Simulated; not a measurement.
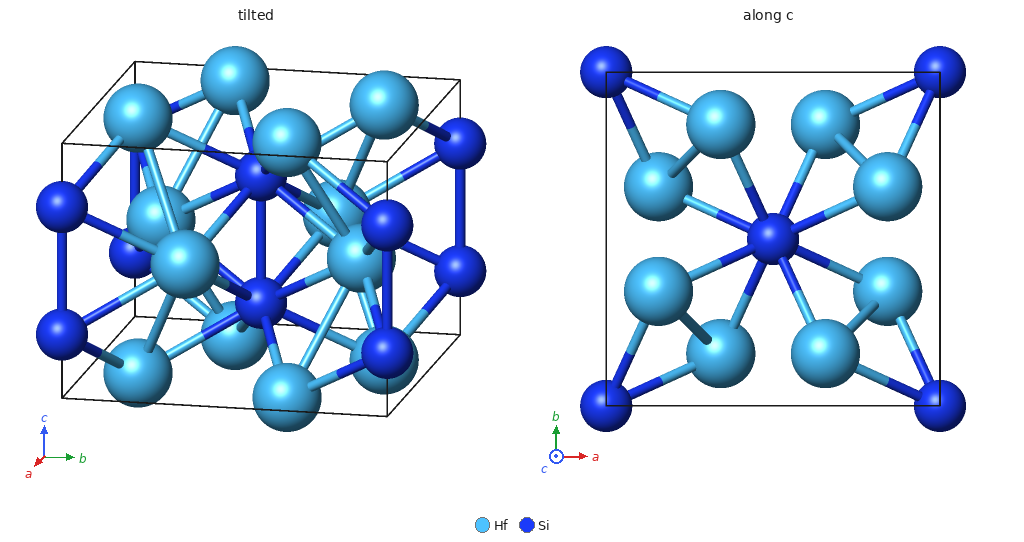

We look at a ball-and-stick model of the crystal slightly off an axis and along the c axis. The frame is the conventional unit cell; atoms at its boundary are shown with their periodic copies. Cell: a = 6.51 Å, b = 6.51 Å, c = 5.14 Å, α = 90.00°, β = 90.00°, γ = 90.00°.

Origin of the cell: a structure listed in the Materials Project. Earlier steps of the study may have refined or changed the cell and positions. It was the input of a calculation with the program.

State composition, symmetry and coordination.

Answer. The stoichiometry is Hf₂Si. The space group is I4/mcm (No. 140); the lattice is body-centred tetragonal. One cell contains 8 Hf, 4 Si, 12 atoms in all. Neighbours within bonding distance: Hf 7 and Si 10. Not all metal-metal contacts are counted.

Computed with an electronic-structure code, DFT PBEsol, scalar-relativistic, plane waves, PAW. Settings: an energy cutoff of 420 eV, k-points about 0.16 Å⁻¹ apart, Gaussian smearing of 0.1 eV, no spin polarisation.

Classify it as metallic or gapped, with the value.

Answer. A metal: bands cross the Fermi level.

What are the atomic charges by Bader's partition?

Answer. Hf +0.72 e; Si -1.44 e.

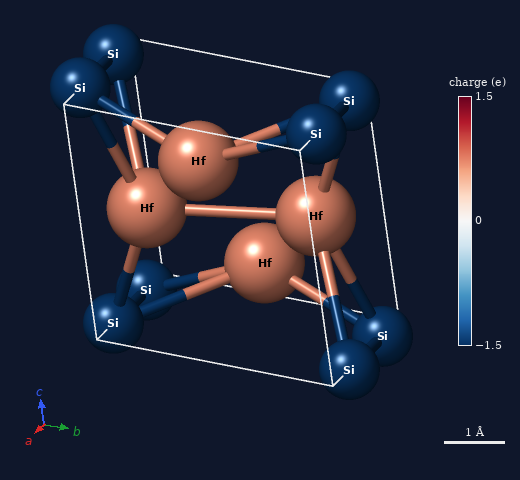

The atoms coloured by those charges. The run's cell of 6 atoms is drawn in a reduced setting, so axes and origin can differ from the first picture.

Does the calculation find this structure at rest?

Answer. Yes. All forces vanish to within 0.01 eV/Å. The pressure is 0.0 GPa, close to zero.

Time and hardware: a run of the PBEsol single point behind this (6 atoms in its input) took 2.6 min of wall time on one thread of AMD EPYC 7B13 (Zen 3), with a peak memory of 1.4 GiB. Launch command: `dft run input.yaml --threads 1 --pin off --max-ram 2560MiB --backend cpu --events-out ev --progress --plain --runs-dir out`. The host was shared with other jobs. The program was a development build.
